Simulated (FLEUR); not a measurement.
## A series of single points on SnTe

System: SnTe (Fm-3m, 2 atoms in the cell).
Method: Kohn-Sham DFT of a periodic cell, WC, all-electron, no spin polarisation (FLEUR MaX-R8.1 (later development tree)).

The 5 runs differ only in the geometry, by an even scaling of the cell at fixed fractional positions. The structure derives from an entry of the Crystallography Open Database.

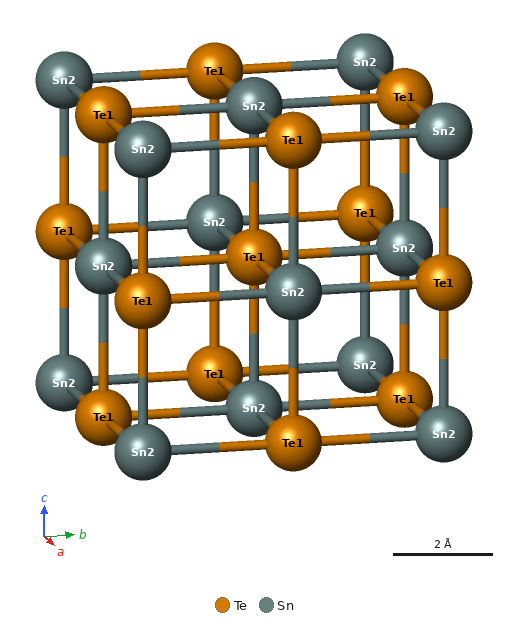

Figure 1. The structure of run 3 (ball-and-stick view of the cell 4 times as large as that of the calculation, set on its symmetry axes, seen slightly off an axis; atoms are numbered from 1 in the order of the input).

### Input of run 3
```
<?xml version="1.0" encoding="UTF-8" standalone="no"?>
<fleurInput fleurInputVersion="0.39">
   <comment>
      SnTe                                                                                                
   </comment>
   <calculationSetup>
      <cutoffs Kmax="4.1" Gmax="12.7" GmaxXC="12.7" numbands="0"/>
      <scfLoop itmax="60" minDistance="0.00001" maxIterBroyd="15" imix="Anderson" alpha="0.05" precondParam="0.0" spinf="2.0" sdNocoIR="T"/>
      <coreElectrons ctail="T" frcor="F" kcrel="0" coretail_lmax="0"/>
      <xcFunctional name="wc" relativisticCorrections="F"/>
      <magnetism jspins="1"/>
      <soc l_soc="F" theta="0.0" phi="0.0" spav="F"/>
      <expertModes spex="0" secvar="F"/>
      <geometryOptimization l_f="F" forcealpha="1.0" forcemix="BFGS" epsdisp="0.00001" epsforce="0.00001"/>
      <ldaU l_linMix="F" mixParam="0.05" spinf="1.0"/>
   </calculationSetup>
   <cell>
      <bzIntegration valenceElectrons="44.0" mode="hist" fermiSmearingEnergy="0.00183747">
         <kPointListSelection listName="default-1"/>
         <!-- k-points included here -->
         <xi:include xmlns:xi="http://www.w3.org/2001/XInclude" href="kpts.xml"> </xi:include>
      </bzIntegration>
      <!-- symmetry operations included here -->
      <xi:include xmlns:xi="http://www.w3.org/2001/XInclude" href="sym.xml"> </xi:include>
      <bulkLattice scale="1.0">
         <bravaisMatrix>
            <row-1>    0.0000000000000000     5.9542435596959100     5.9542435596959100</row-1>
            <row-2>    5.9542435596959100     0.0000000000000000     5.9542435596959100</row-2>
            <row-3>    5.9542435596959100     5.9542435596959100     0.0000000000000000</row-3>
         </bravaisMatrix>
      </bulkLattice>
   </cell>
   <atomSpecies>
      <species name="Tellurium (Te)" element="Te" atomicNumber="52">
         <mtSphere radius="2.66" gridPoints="879" logIncrement="0.015"/>
         <atomicCutoffs lmax="11" lnonsphr="8"/>
         <electronConfig flipSpins="F">
            <coreConfig>(1s1/2) (2s1/2) (2p1/2) (2p3/2) (3s1/2) (3p1/2) (3p3/2) (4s1/2) (3d3/2) (3d5/2)</coreConfig>
            <valenceConfig>(4p1/2) (4p3/2) (5s1/2) (4d3/2) (4d5/2) (5p1/2) (5p3/2)</valenceConfig>
            <stateOccupation state="(5p1/2)" spinUp="0.666667" spinDown="0.666667"/>
            <stateOccupation state="(5p3/2)" spinUp="1.333333" spinDown="1.333333"/>
         </electronConfig>
         <energyParameters s="5" p="5" d="5" f="4"/>
         <lo type="SCLO" l="1" n="4" eDeriv="0"/>
         <lo type="SCLO" l="1" n="4" eDeriv="1"/>
         <lo type="SCLO" l="2" n="4" eDeriv="0"/>
         <lo type="SCLO" l="2" n="4" eDeriv="1"/>
         <lo type="SCLO" l="0" n="5" eDeriv="2"/>
         <lo type="SCLO" l="3" n="4" eDeriv="2"/>
      </species>
      <species name="Tin (Sn)" element="Sn" atomicNumber="50">
         <mtSphere radius="2.66" gridPoints="879" logIncrement="0.015"/>
         <atomicCutoffs lmax="11" lnonsphr="8"/>
         <electronConfig flipSpins="F">
            <coreConfig>(1s1/2) (2s1/2) (2p1/2) (2p3/2) (3s1/2) (3p1/2) (3p3/2) (3d3/2) (3d5/2)</coreConfig>
            <valenceConfig>(4s1/2) (4p1/2) (4p3/2) (5s1/2) (4d3/2) (4d5/2) (5p1/2) (5p3/2)</valenceConfig>
            <stateOccupation state="(5p1/2)" spinUp="0.333333" spinDown="0.333333"/>
            <stateOccupation state="(5p3/2)" spinUp="0.666667" spinDown="0.666667"/>
         </electronConfig>
         <energyParameters s="5" p="5" d="4" f="4"/>
         <lo type="SCLO" l="0" n="4" eDeriv="0"/>
         <lo type="SCLO" l="1" n="4" eDeriv="0"/>
         <lo type="SCLO" l="1" n="4" eDeriv="1"/>
         <lo type="SCLO" l="2" n="4" eDeriv="2"/>
         <lo type="SCLO" l="3" n="4" eDeriv="2"/>
      </species>
   </atomSpecies>
   <atomGroups>
      <atomGroup species="Tellurium (Te)">
         <relPos label="                   1">1.000/2.000 1.000/2.000 1.000/2.000</relPos>
         <force calculate="T" relaxXYZ="TTT"/>
      </atomGroup>
      <atomGroup species="Tin (Sn)">
         <relPos label="                   2">.0000000000 .0000000000 .0000000000</relPos>
         <force calculate="T" relaxXYZ="TTT"/>
      </atomGroup>
   </atomGroups>
   <output dos="F" band="F" slice="F">
      <checks vchk="F" cdinf="F"/>
      <bandDOS minEnergy="-.5*Htr" maxEnergy="0.5*Htr" sigma="0.015" storeEVData="T"/>
      <vacuumDOS vacdos="F" integ="F" star="F" nstars="0" locx1="0.0" locy1="0.0" locx2="0.0" locy2="0.0" nstm="0" tworkf="0.0"/>
      <unfoldingBand unfoldBand="F" supercellX="1" supercellY="1" supercellZ="1"/>
      <plotting iplot="0" polar="F">
         <plot TwoD="T" vec1="  1.0  0.0  0.0" vec2="  0.0  1.0  0.0" vec3="  0.0  0.0  1.0" zero="  0.0  0.0  0.0" file="plot"/>
      </plotting>
      <chargeDensitySlicing numkpt="0" minEigenval="0.0" maxEigenval="0.0" nnne="0" pallst="F"/>
      <specialOutput eonly="F"/>
      <moessbauerParams electricFieldGradient="T" isomerShift="T" coreHyperfine="T" valenceHyperfine="T"/>
      <magneticCircularDichroism mcd="F" energyLo="-10.0" energyUp="0.0"/>
   </output>
  <!-- We include the file relax.xml here to enable relaxations (see documentation) -->
  <xi:include xmlns:xi="http://www.w3.org/2001/XInclude" href="relax.xml"> <xi:fallback/> </xi:include>
</fleurInput>
```

Run 4 has the same physical settings and fractional positions; its lattice vectors (Å) are:
```
   0.000000    3.192313    3.192313
   3.192313    0.000000    3.192313
   3.192313    3.192313    0.000000
```

### Results, with one run withheld

| run | volume per atom (Å³) | free energy per atom, from the lowest run given (meV) | gap on the mesh (eV) |
| --- | --- | --- | --- |
| 1 | 29.404 | 15.37 | 0.63 |
| 2 | 30.030 | 5.89 | 0.68 |
| 3 | 31.281 | 0.00 | 0.66 |
| 4 | 32.532 | ? | ? |
| 5 | 33.158 | 17.49 | 0.66 |

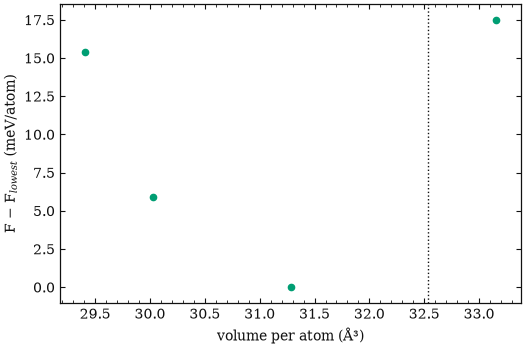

Figure 2. Free energy per atom of the runs given; the dotted line marks run 4.

Estimate the energy of run 4 from the others.

A quadratic polynomial in V^(−2/3) (the Birch–Murnaghan form), fitted to the 4 runs given, misses them by at most 0.04 meV per atom. With x = V^(−2/3) − 0.10152 Å⁻², it reads F = 0.080902 + 932.03 x + 1.0132e+06 x² (meV per atom). At run 4 it gives 8.58 meV per atom, and the run itself gives 8.63. The fit has its minimum at 31.127 Å³ per atom, where V d²F/dV² gives 47.3 GPa: the bulk modulus at this level, since symmetry fixes the shape and the positions. The gap on the mesh lies between 0.63 eV (run 1) and 0.68 eV (run 2); run 4 has 0.65 eV. These are gaps of this functional on this mesh, which can miss the band edges; they aren't the measured gap.

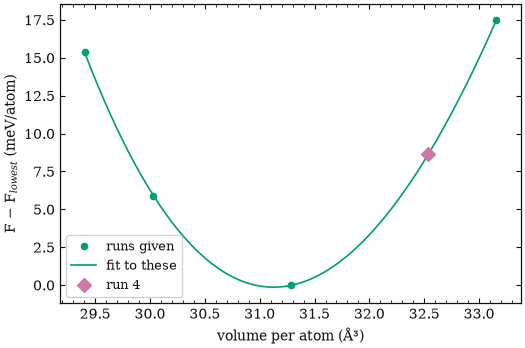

Figure 3. The fit and the withheld run.

### Output (run 4)
```
Welcome to FLEUR        (www.flapw.de)
      MaX-Release 8.1          (www.max-centre.eu)

 ========== k-point set info ==========
 Selected k-point list: default-1
 k-point list type: mesh
 7 x 7 x 7
 Number of k points: 20

 ------------Calculation Setup---------------------------
 Number of MPI-tasks      :            1
 Number of PE/node        :            1
 Number of OMP-threads    :            1
 Most efficient MPI parallelization for:
           1           2           4           5          10          20
 Additional eigenvalue parallelization possible
 Number of basis functions:          615
 Approximate size of matrices (H+S) per k-point:         0.006 GB
 --------------------------------------------------------

 Iteration:     1   Distance:       4.54064971 me/bohr^3

 Iteration:     2   Distance:       4.24089719 me/bohr^3

 Iteration:     3   Distance:       1.84457376 me/bohr^3

 Iteration:     4   Distance:       0.69938617 me/bohr^3

 Iteration:     5   Distance:       0.51842822 me/bohr^3

 Iteration:     6   Distance:       0.05944974 me/bohr^3

 Iteration:     7   Distance:       0.03818918 me/bohr^3

 Iteration:     8   Distance:       0.01799519 me/bohr^3

 Iteration:     9   Distance:       0.00247693 me/bohr^3

 Iteration:    10   Distance:       0.00177562 me/bohr^3

 Iteration:    11   Distance:       0.00024458 me/bohr^3

 Iteration:    12   Distance:       0.00002646 me/bohr^3

 Iteration:    13   Distance:       0.00004273 me/bohr^3

 Iteration:    14   Distance:       0.00000175 me/bohr^3

 ********************************************************************
 Run finished successfully
 Stop message:
   all done
 ********************************************************************
```

Wall time of the runs with 2 atoms in the input: WC equation of state (4 runs), 39 to 46 s each; WC band structure, 51 s. They ran on one thread of Arm Neoverse V1. Launch command of the longest: `inpgen -f crystal.txt -profile fastHighL; fleur_MPI; fleur_MPI (bands)`. Each time covers all that its run computed. The hosts were shared, so the times are rough.
